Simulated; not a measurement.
# Run report: As$_{2}$O$_{3}$, geometry relaxation (part 2 of 3)

As$_{2}$O$_{3}$ (Fd-3m, 20 atoms in the cell); DFT r2SCAN+D3(BJ), scalar-relativistic, plane waves, PAW, no spin polarisation; cutoff 500 eV, 4×4×4 k-mesh, Gaussian smearing of 0.02 eV. The structure derives from an entry of the Crystallography Open Database.

Geometry of the input (Å; fractional positions):
```
0.0000  5.5367  5.5367
5.5367  0.0000  5.5367
5.5367  5.5367  0.0000
As 0.3972  0.3972  0.3972
As 0.4416  0.8528  0.8528
As 0.3972  0.3972  0.8084
As 0.8528  0.4416  0.8528
As 0.8084  0.3972  0.3972
As 0.8528  0.8528  0.8528
As 0.3972  0.8084  0.3972
As 0.8528  0.8528  0.4416
O  0.9226  0.5774  0.5774
O  0.3274  0.6726  0.3274
O  0.5774  0.9226  0.9226
O  0.6726  0.3274  0.6726
O  0.5774  0.9226  0.5774
O  0.3274  0.3274  0.6726
O  0.9226  0.5774  0.9226
O  0.6726  0.6726  0.3274
O  0.3274  0.6726  0.6726
O  0.5774  0.5774  0.9226
O  0.6726  0.3274  0.3274
O  0.9226  0.9226  0.5774
```

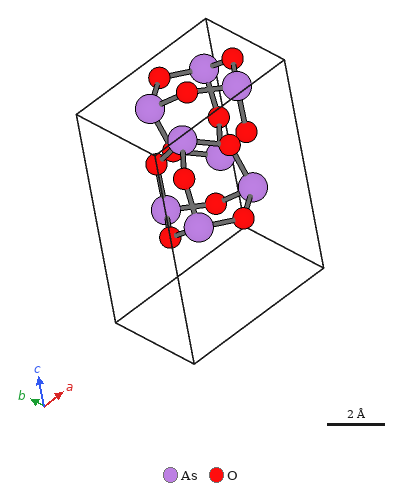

*The geometry at step 3 of the log (ball-and-stick view of the cell of the calculation, seen slightly off an axis).*

## The program's output, continued
```
relax step   5: F+E_penalty+E_count = -45735.22010405 eV  Δ(F+E_penalty+E_count) = +4.097e-3 eV  max|allowed force component| = 3.435e-4 eV/Å  Δτ_max = 0.0000 Å  P = +0.012 GPa  Ω = 329.962 Å³  stress off target by 1.15e-2 GPa  SCF on the basis re-selected at this cell (its energy is not comparable with the rows above)  (5 SCF iters)
basis re-selected at this cell: Δ(F+E_penalty+E_count) = +4.097e-3 eV, ΔP = +0.007 GPa vs the last step (what re-selecting the basis moved, of the pressure what is left beyond the Pulay correction that the steps carried, after the strain that the cell walked since its last selection, with what the two solves' SCF thresholds leave and, on support functions, any second-order correction that the steps lacked; it is no measure of the basis error at this ecutwfc). This SCF's stress stands 1.15e-2 GPa from its target on what of the cell is left free (relax.cell.stress_tol is 5.00e-2 GPa) and its largest allowed force component is 3.43e-4 eV/Å (relax.f_tol is 5.00e-3 eV/Å): within both
SCF converged after 5 iterations
Free energy (F): -45735.220104 eV
Harris-Foulkes:  -45735.220104 eV  (|F-HF|=1.16e-10)
Internal energy: -45735.220104 eV  (E = F + TS)
E sigma→0 (E₀):  -45735.220104 eV
Fermi energy:    6.284314 eV
--- Per-component energies (eV) ---
  E_band       = -2860.509478
  E_kinetic    = 2933.102556
  E_local      = -26024.742632  (includes V_loc(G=0)·N_el)
  E_nonlocal   = -4769.809233
  E_hartree    = 12760.249221
  E_xc         = -1464.413462
  E_vxc        = -1935.021038  (∫ρ·V_xc dr)
  E_paw        = -16715.605242  (= ΣΔE_a)
  E_vpaw       = 1295.349463  (= ΣTr[D̂ρ^β])
  E_aug_tail   = 0.012487  (compensation charges beyond the density's cutoff)
  E_vtau       = 120.099267  (kinetic-family band-sum trace: ∫τ·v_τ [+ j·A + Jᵃ·Aᵃ] dr)
  E_ewald      = -12440.383238
  E_disp       = -1.588008  (pairwise vdW)
  E_core_change = -12.042553  (= ΣΔE_core)
  E_smearing   = -0.000000  (= −TS)
  E_closure    = 0.000000  (closes the sum)
  Σ components = -45735.220104   (vs F -45735.220104, Δ=0.00e0)
--- Forces (eV/Å), atoms counted from 1 ---
  atom   1  As     0.00034349     0.00034349     0.00034349
  atom   2  As    -0.00034349     0.00034349     0.00034349
  atom   3  As    -0.00034349    -0.00034349     0.00034349
  atom   4  As     0.00034349    -0.00034349     0.00034349
  atom   5  As     0.00034349    -0.00034349    -0.00034349
  atom   6  As    -0.00034349    -0.00034349    -0.00034349
  atom   7  As    -0.00034349     0.00034349    -0.00034349
  atom   8  As     0.00034349     0.00034349    -0.00034349
  atom   9  O     -0.00002966    -0.00000000    -0.00000000
  atom  10  O     -0.00000000    -0.00002966    -0.00000000
  atom  11  O      0.00002966     0.00000000     0.00000000
  atom  12  O     -0.00000000     0.00002966    -0.00000000
  atom  13  O      0.00000000    -0.00002966     0.00000000
  atom  14  O     -0.00000000    -0.00000000    -0.00002966
  atom  15  O      0.00000000     0.00002966     0.00000000
  atom  16  O     -0.00000000    -0.00000000     0.00002966
  atom  17  O      0.00002966     0.00000000     0.00000000
  atom  18  O      0.00000000     0.00000000    -0.00002966
  atom  19  O     -0.00002966    -0.00000000    -0.00000000
  atom  20  O      0.00000000     0.00000000     0.00002966
  max |Σ_I F_I| component: 8.06e-18 eV/Å
--- Stress (GPa, compression-positive) ---
        0.011505      -0.000000      -0.000000
       -0.000000       0.011505       0.000000
       -0.000000       0.000000       0.011505
  P = ⅓ Tr σ = 0.0115 GPa (0.115 kbar)
--- Band table (eV; the first three rows and the last of 8) ---
  k-point 0: bands = ["-31.6835", "-31.6835", "-31.6800", "-31.6800", "-31.6758", "-31.6758", "-31.6758", "-31.6749", "-31.6749", "-31.6749", "-31.6610", "-31.6610", "-31.6610", "-31.6593", "-31.6593", "-31.6593", "-31.5410", "-31.5410", "-31.5408", "-31.5408", "-31.5399", "-31.5399", "-31.5399", "-31.5395", "-31.5395", "-31.5395", "-31.5224", "-31.5224", "-31.5224", "-31.5223", "-31.5223", "-31.5223", "-31.4741", "-31.4726", "-31.4663", "-31.4663", "-31.4663", "-31.4658", "-31.4658", "-31.4658", "-16.9561", "-16.4524", "-15.2473", "-15.2473", "-15.2473", "-15.2246", "-15.2246", "-15.2246", "-14.4865", "-14.4865", "-14.1479", "-14.1479", "-6.2657", "-6.2657", "-6.2657", "-5.8123", "-5.8123", "-5.8123", "-2.2235", "-1.8371", "-1.8371", "-1.8371", "-1.7278", "-1.3308", "-1.3308", "-1.3308", "-0.5584", "0.2312", "0.2312", "0.2312", "0.2926", "0.2926", "0.2926", "0.7722", "1.7683", "1.7683", "1.7683", "2.3243", "2.3243", "2.3277", "2.3277", "2.3820", "2.3820", "2.3820", "2.6938", "2.6938", "2.6938", "3.5039", "3.5039", "3.5039", "3.7574", "3.7574", "3.7574", "3.8512", "3.8512", "3.8512", "8.5952", "8.5952", "8.7989", "8.7989", "8.7989", "9.9423", "9.9423", "10.7593", "10.8395", "11.0273", "11.0273", "11.0273", "12.5674", "12.5674", "12.5674", "12.8313", "12.9682", "12.9682", "12.9682", "13.2968"]
  k-point 1: bands = ["-31.6831", "-31.6831", "-31.6804", "-31.6804", "-31.6757", "-31.6757", "-31.6757", "-31.6750", "-31.6750", "-31.6750", "-31.6608", "-31.6608", "-31.6608", "-31.6596", "-31.6595", "-31.6595", "-31.5409", "-31.5409", "-31.5408", "-31.5408", "-31.5399", "-31.5399", "-31.5399", "-31.5396", "-31.5395", "-31.5395", "-31.5224", "-31.5224", "-31.5224", "-31.5223", "-31.5223", "-31.5223", "-31.4740", "-31.4728", "-31.4664", "-31.4662", "-31.4662", "-31.4658", "-31.4658", "-31.4657", "-16.9101", "-16.5148", "-15.3519", "-15.2958", "-15.2958", "-15.1819", "-15.1819", "-15.1007", "-14.4479", "-14.4479", "-14.1813", "-14.1813", "-6.2759", "-6.2040", "-6.2040", "-5.8738", "-5.8738", "-5.8270", "-2.1265", "-1.8166", "-1.8166", "-1.7709", "-1.7108", "-1.4122", "-1.3841", "-1.3841", "-0.5073", "0.0553", "0.1400", "0.1400", "0.3503", "0.4516", "0.4516", "0.8270", "1.5338", "1.5338", "1.7144", "2.2879", "2.2879", "2.3645", "2.3645", "2.4039", "2.5389", "2.5389", "2.7035", "2.8309", "2.8309", "3.3351", "3.3351", "3.5024", "3.5339", "3.7819", "3.7819", "3.8301", "3.8965", "3.8965", "8.6697", "8.6697", "8.9374", "9.2144", "9.2144", "9.8321", "9.8321", "10.6011", "11.0464", "11.0464", "11.1476", "11.4301", "12.2719", "12.2719", "12.5145", "12.5371", "12.6251", "12.6251", "13.0251", "13.2920"]
  k-point 2: bands = ["-31.6826", "-31.6826", "-31.6809", "-31.6809", "-31.6756", "-31.6755", "-31.6755", "-31.6751", "-31.6751", "-31.6751", "-31.6607", "-31.6607", "-31.6604", "-31.6600", "-31.6597", "-31.6597", "-31.5409", "-31.5409", "-31.5408", "-31.5408", "-31.5399", "-31.5399", "-31.5397", "-31.5397", "-31.5395", "-31.5395", "-31.5225", "-31.5225", "-31.5224", "-31.5224", "-31.5224", "-31.5223", "-31.4737", "-31.4730", "-31.4665", "-31.4660", "-31.4660", "-31.4660", "-31.4660", "-31.4657", "-16.8435", "-16.5977", "-15.3927", "-15.3208", "-15.3208", "-15.1628", "-15.1628", "-15.0407", "-14.3950", "-14.3950", "-14.2290", "-14.2290", "-6.2860", "-6.0949", "-6.0949", "-5.9827", "-5.9827", "-5.8418", "-2.0027", "-1.7874", "-1.7874", "-1.7286", "-1.6247", "-1.5736", "-1.4459", "-1.4459", "-0.3138", "-0.0035", "0.0275", "0.0981", "0.0981", "0.5869", "0.5869", "1.0591", "1.3205", "1.3205", "1.6186", "2.2530", "2.2530", "2.4134", "2.4134", "2.4255", "2.7040", "2.7310", "2.7310", "2.9740", "2.9740", "3.0763", "3.0763", "3.3758", "3.5008", "3.7584", "3.8026", "3.8026", "3.9348", "3.9348", "8.8038", "8.8038", "9.0660", "9.4802", "9.4802", "10.3003", "10.3003", "10.4092", "10.5026", "10.5026", "11.7370", "11.8244", "12.1315", "12.1315", "12.1888", "12.1888", "12.3629", "12.4714", "13.0327", "13.0720"]
  k-point 7: bands = ["-31.6818", "-31.6818", "-31.6817", "-31.6817", "-31.6754", "-31.6754", "-31.6753", "-31.6753", "-31.6753", "-31.6753", "-31.6604", "-31.6604", "-31.6602", "-31.6602", "-31.6600", "-31.6600", "-31.5409", "-31.5409", "-31.5408", "-31.5408", "-31.5398", "-31.5398", "-31.5397", "-31.5397", "-31.5396", "-31.5396", "-31.5224", "-31.5224", "-31.5224", "-31.5224", "-31.5224", "-31.5224", "-31.4733", "-31.4733", "-31.4663", "-31.4663", "-31.4660", "-31.4660", "-31.4658", "-31.4658", "-16.7252", "-16.7252", "-15.4114", "-15.4114", "-15.2183", "-15.2183", "-15.0688", "-15.0688", "-14.3158", "-14.3158", "-14.3048", "-14.3048", "-6.1658", "-6.1658", "-6.0378", "-6.0378", "-5.9457", "-5.9457", "-1.8400", "-1.8400", "-1.7215", "-1.7215", "-1.6205", "-1.6205", "-1.5101", "-1.5101", "-0.1018", "-0.1018", "-0.0659", "-0.0659", "0.5216", "0.5216", "0.8666", "0.8666", "0.9479", "0.9479", "2.1156", "2.1156", "2.2687", "2.2687", "2.4728", "2.4728", "2.7014", "2.7014", "2.9438", "2.9438", "3.0410", "3.0410", "3.1949", "3.1949", "3.5536", "3.5536", "3.8344", "3.8344", "3.9068", "3.9068", "9.0672", "9.0672", "9.2744", "9.2744", "9.9590", "9.9590", "10.2863", "10.2863", "10.7049", "10.7049", "11.5227", "11.5227", "11.9084", "11.9084", "12.3869", "12.3869", "12.7105", "12.7105", "12.8002", "12.8002"]
--- Relaxed structure (4 steps of the walk, 4 accepted, 1 SCFs on fresh bases) ---
  F+E_penalty+E_count = -45735.22010405 eV   max|allowed force component| = 3.435e-4 eV/Å   (the final SCF, on the basis selected at the relaxed cell)
  cell:  # Å, volume = 329.9615 Å³
    - [-1.2738430082238975e-33, 5.484593416471447, 5.484593416471447]
    - [5.484593416471447, 9.681206862501623e-34, 5.484593416471447]
    - [5.484593416471447, 5.484593416471447, 5.859677837829928e-34]
  atoms:
    - { symbol: As, position: [0.3955982588492185, 0.3955982588492185, 0.3955982588492185] }
    - { symbol: As, position: [0.43679477654765564, 0.8544017411507814, 0.8544017411507815] }
    - { symbol: As, position: [0.3955982588492185, 0.3955982588492185, 0.8132052234523445] }
    - { symbol: As, position: [0.8544017411507814, 0.43679477654765564, 0.8544017411507815] }
    - { symbol: As, position: [0.8132052234523445, 0.3955982588492185, 0.3955982588492185] }
    - { symbol: As, position: [0.8544017411507814, 0.8544017411507814, 0.8544017411507814] }
    - { symbol: As, position: [0.3955982588492185, 0.8132052234523445, 0.3955982588492185] }
    - { symbol: As, position: [0.8544017411507814, 0.8544017411507814, 0.43679477654765564] }
    - { symbol: O, position: [0.9260561884347109, 0.5739438115652888, 0.5739438115652887] }
    - { symbol: O, position: [0.3239438115652888, 0.6760561884347112, 0.32394381156528884] }
    - { symbol: O, position: [0.5739438115652888, 0.9260561884347109, 0.926056188434711] }
    - { symbol: O, position: [0.676056188434711, 0.32394381156528895, 0.6760561884347109] }
    - { symbol: O, position: [0.5739438115652888, 0.9260561884347109, 0.5739438115652887] }
    - { symbol: O, position: [0.3239438115652888, 0.3239438115652888, 0.6760561884347112] }
    - { symbol: O, position: [0.9260561884347109, 0.5739438115652888, 0.926056188434711] }
    - { symbol: O, position: [0.676056188434711, 0.676056188434711, 0.32394381156528895] }
    - { symbol: O, position: [0.32394381156528895, 0.676056188434711, 0.6760561884347109] }
    - { symbol: O, position: [0.5739438115652888, 0.5739438115652888, 0.9260561884347109] }
    - { symbol: O, position: [0.6760561884347112, 0.3239438115652888, 0.32394381156528884] }
    - { symbol: O, position: [0.9260561884347109, 0.9260561884347109, 0.5739438115652888] }
```

## Trajectory as extended XYZ (Å, eV, eV/Å), 5 frames, from step=1 to step=5
```
20
Lattice="0.0000 5.5367 5.5367 5.5367 0.0000 5.5367 5.5367 5.5367 0.0000" Properties=species:S:1:pos:R:3:forces:R:3 step=1 energy=-45735.14941 pressure_GPa=1.83
As    4.3985    4.3985    4.3985   -0.1960  -0.1960  -0.1960
As    9.4433    7.1668    7.1668    0.1960  -0.1960  -0.1960
As    6.6750    6.6750    4.3985    0.1960   0.1960  -0.1960
As    7.1668    9.4433    7.1668   -0.1960   0.1960  -0.1960
As    4.3985    6.6750    6.6750   -0.1960   0.1960   0.1960
As    9.4433    9.4433    9.4433    0.1960   0.1960   0.1960
As    6.6750    4.3985    6.6750    0.1960  -0.1960   0.1960
As    7.1668    7.1668    9.4433   -0.1960  -0.1960   0.1960
O     6.3938    8.3051    8.3051   -0.3724   0.0000   0.0000
O     5.5367    3.6254    5.5367    0.0000  -0.3724   0.0000
O    10.2163    8.3051    8.3051    0.3724   0.0000   0.0000
O     5.5367    7.4480    5.5367    0.0000   0.3724   0.0000
O     8.3051    6.3938    8.3051    0.0000  -0.3724   0.0000
O     5.5367    5.5367    3.6254    0.0000   0.0000  -0.3724
O     8.3051   10.2163    8.3051    0.0000   0.3724   0.0000
O     5.5367    5.5367    7.4480    0.0000   0.0000   0.3724
O     7.4480    5.5367    5.5367    0.3724   0.0000   0.0000
O     8.3051    8.3051    6.3938    0.0000   0.0000  -0.3724
O     3.6254    5.5367    5.5367   -0.3724   0.0000   0.0000
O     8.3051    8.3051   10.2163    0.0000   0.0000   0.3724
20
Lattice="0.0000 5.4846 5.4846 5.4846 0.0000 5.4846 5.4846 5.4846 0.0000" Properties=species:S:1:pos:R:3:forces:R:3 step=2 energy=-45735.20593 pressure_GPa=1.37
As    4.3447    4.3447    4.3447   -0.1927  -0.1927  -0.1927
As    9.3667    7.0870    7.0870    0.1927  -0.1927  -0.1927
As    6.6244    6.6244    4.3447    0.1927   0.1927  -0.1927
As    7.0870    9.3667    7.0870   -0.1927   0.1927  -0.1927
As    4.3447    6.6244    6.6244   -0.1927   0.1927   0.1927
As    9.3667    9.3667    9.3667    0.1927   0.1927   0.1927
As    6.6244    4.3447    6.6244    0.1927  -0.1927   0.1927
As    7.0870    7.0870    9.3667   -0.1927  -0.1927   0.1927
O     6.3037    8.2268    8.2268   -0.1250   0.0000   0.0000
O     5.4846    3.5614    5.4846    0.0000  -0.1250   0.0000
O    10.1500    8.2268    8.2268    0.1250   0.0000   0.0000
O     5.4846    7.4077    5.4846    0.0000   0.1250   0.0000
O     8.2268    6.3037    8.2268    0.0000  -0.1250   0.0000
O     5.4846    5.4846    3.5614    0.0000   0.0000  -0.1250
O     8.2268   10.1500    8.2268    0.0000   0.1250   0.0000
O     5.4846    5.4846    7.4077    0.0000   0.0000   0.1250
O     7.4077    5.4846    5.4846    0.1250   0.0000   0.0000
O     8.2268    8.2268    6.3037    0.0000   0.0000  -0.1250
O     3.5614    5.4846    5.4846   -0.1250   0.0000   0.0000
O     8.2268    8.2268   10.1500    0.0000   0.0000   0.1250
20
Lattice="0.0000 5.4862 5.4862 5.4862 0.0000 5.4862 5.4862 5.4862 0.0000" Properties=species:S:1:pos:R:3:forces:R:3 step=3 energy=-45735.22347 pressure_GPa=-0.14
As    4.3400    4.3400    4.3400    0.0412   0.0412   0.0412
As    9.3754    7.0831    7.0831   -0.0412   0.0412   0.0412
As    6.6323    6.6323    4.3400   -0.0412  -0.0412   0.0412
As    7.0831    9.3754    7.0831    0.0412  -0.0412   0.0412
As    4.3400    6.6323    6.6323    0.0412  -0.0412  -0.0412
As    9.3754    9.3754    9.3754   -0.0412  -0.0412  -0.0412
As    6.6323    4.3400    6.6323   -0.0412   0.0412  -0.0412
As    7.0831    7.0831    9.3754    0.0412   0.0412  -0.0412
O     6.2989    8.2292    8.2292   -0.0204   0.0000   0.0000
O     5.4862    3.5558    5.4862    0.0000  -0.0204   0.0000
O    10.1596    8.2292    8.2292    0.0204   0.0000   0.0000
O     5.4862    7.4165    5.4862    0.0000   0.0204   0.0000
O     8.2292    6.2989    8.2292    0.0000  -0.0204   0.0000
O     5.4862    5.4862    3.5558    0.0000   0.0000  -0.0204
O     8.2292   10.1596    8.2292    0.0000   0.0204   0.0000
O     5.4862    5.4862    7.4165    0.0000   0.0000   0.0204
O     7.4165    5.4862    5.4862    0.0204   0.0000   0.0000
O     8.2292    8.2292    6.2989    0.0000   0.0000  -0.0204
O     3.5558    5.4862    5.4862   -0.0204   0.0000   0.0000
O     8.2292    8.2292   10.1596    0.0000   0.0000   0.0204
20
Lattice="0.0000 5.4846 5.4846 5.4846 0.0000 5.4846 5.4846 5.4846 0.0000" Properties=species:S:1:pos:R:3:forces:R:3 step=4 energy=-45735.22420 pressure_GPa=0.00
As    4.3394    4.3394    4.3394    0.0004   0.0004   0.0004
As    9.3721    7.0817    7.0817   -0.0004   0.0004   0.0004
As    6.6298    6.6298    4.3394   -0.0004  -0.0004   0.0004
As    7.0817    9.3721    7.0817    0.0004  -0.0004   0.0004
As    4.3394    6.6298    6.6298    0.0004  -0.0004  -0.0004
As    9.3721    9.3721    9.3721   -0.0004  -0.0004  -0.0004
As    6.6298    4.3394    6.6298   -0.0004   0.0004  -0.0004
As    7.0817    7.0817    9.3721    0.0004   0.0004  -0.0004
O     6.2957    8.2269    8.2269    0.0001   0.0000   0.0000
O     5.4846    3.5534    5.4846    0.0000   0.0001   0.0000
O    10.1581    8.2269    8.2269   -0.0001   0.0000   0.0000
O     5.4846    7.4158    5.4846    0.0000  -0.0001   0.0000
O     8.2269    6.2957    8.2269    0.0000   0.0001   0.0000
O     5.4846    5.4846    3.5534    0.0000   0.0000   0.0001
O     8.2269   10.1581    8.2269    0.0000  -0.0001   0.0000
O     5.4846    5.4846    7.4158    0.0000   0.0000  -0.0001
O     7.4158    5.4846    5.4846   -0.0001   0.0000   0.0000
O     8.2269    8.2269    6.2957    0.0000   0.0000   0.0001
O     3.5534    5.4846    5.4846    0.0001   0.0000   0.0000
O     8.2269    8.2269   10.1581    0.0000   0.0000  -0.0001
20
Lattice="0.0000 5.4846 5.4846 5.4846 0.0000 5.4846 5.4846 5.4846 0.0000" Properties=species:S:1:pos:R:3:forces:R:3 step=5 energy=-45735.22010 pressure_GPa=0.01
As    4.3394    4.3394    4.3394    0.0003   0.0003   0.0003
As    9.3721    7.0817    7.0817   -0.0003   0.0003   0.0003
As    6.6298    6.6298    4.3394   -0.0003  -0.0003   0.0003
As    7.0817    9.3721    7.0817    0.0003  -0.0003   0.0003
As    4.3394    6.6298    6.6298    0.0003  -0.0003  -0.0003
As    9.3721    9.3721    9.3721   -0.0003  -0.0003  -0.0003
As    6.6298    4.3394    6.6298   -0.0003   0.0003  -0.0003
As    7.0817    7.0817    9.3721    0.0003   0.0003  -0.0003
O     6.2957    8.2269    8.2269    0.0000   0.0000   0.0000
O     5.4846    3.5534    5.4846    0.0000   0.0000   0.0000
O    10.1581    8.2269    8.2269    0.0000   0.0000   0.0000
O     5.4846    7.4158    5.4846    0.0000   0.0000   0.0000
O     8.2269    6.2957    8.2269    0.0000   0.0000   0.0000
O     5.4846    5.4846    3.5534    0.0000   0.0000   0.0000
O     8.2269   10.1581    8.2269    0.0000   0.0000   0.0000
O     5.4846    5.4846    7.4158    0.0000   0.0000   0.0000
O     7.4158    5.4846    5.4846    0.0000   0.0000   0.0000
O     8.2269    8.2269    6.2957    0.0000   0.0000   0.0000
O     3.5534    5.4846    5.4846    0.0000   0.0000   0.0000
O     8.2269    8.2269   10.1581    0.0000   0.0000   0.0000
```

The r2SCAN+D3(BJ) cell relaxation behind this (20 atoms in its input) needed 20 s on 8 threads of Intel Xeon Platinum 8488C (Sapphire Rapids), with a peak memory of 2.6 GiB. The command was `dft run input.yaml --threads 8 --pin off --max-ram 22528MiB --backend cpu --events-out ev --progress --plain --runs-dir out`. The host was shared with other jobs. The program was a development build.
